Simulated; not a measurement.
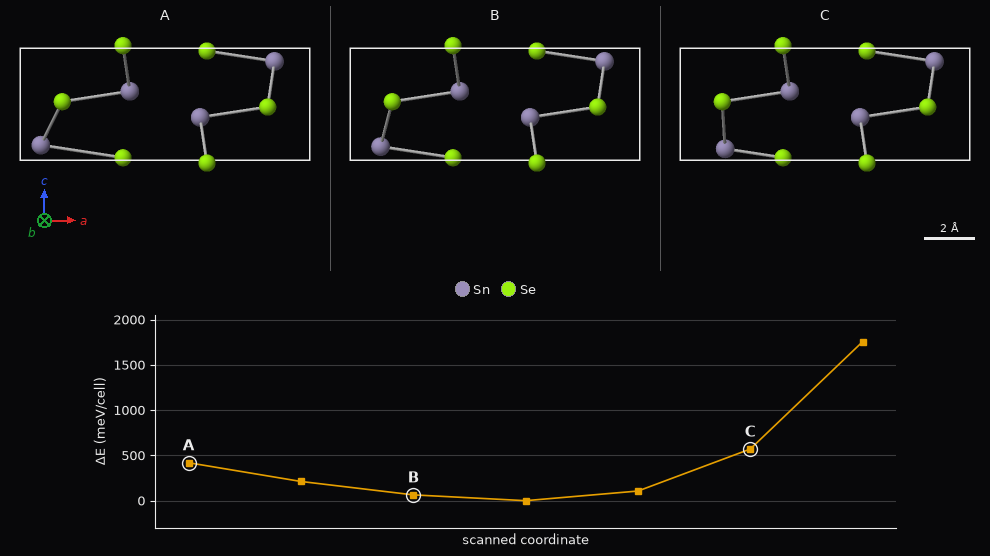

Frames of a one-coordinate scan of a crystal of SnSe (Pnma). A ball-and-stick model of the cell of the calculation, seen along the b axis.

Theory: DFT PBE, scalar-relativistic, plane waves, PAW. Set-up: plane-wave cutoff 420 eV; k-point mesh 4 × 6 × 6; occupations gaussian; smearing width 0.05 eV; no spin polarisation. Energies (free energies at the smearing named) are counted from the relaxed crystal.

Q: Which coordinate changes from frame to frame?

A: A Sn atom (one in each cell of 8 atoms) is moved towards the nearest copy of atom 8 (Se) at 2.785 Å, all else fixed. In the frames the displacement is −0.60 Å (A), −0.20 Å (B), 0.40 Å (C). The lowest computed point lies at the displacement 0.00 Å (0 meV/cell). The well is lopsided: at ±0.60 Å the energy is 4.2 times higher on the positive side. At the highest point the shortest interatomic distance is 2.19 Å, against 2.79 Å in the reference. The distortion takes the space group from Pnma to Pm.

Limits of the set-up: without a dispersion correction the spacing of layers or molecules that only dispersion holds together is unreliable.

Run times: 7 of the runs behind this (PBE single point; inputs of 8 atoms) took 33 to 67 s of wall time each (median 49 s), on 2 threads of Arm Neoverse V1. Launch command: `dft run input.yaml --threads 2 --pin off --max-ram 5120MiB --backend cpu --events-out ev --progress --plain --runs-dir out`. The hosts were shared, so the times are rough. The program was a development build.
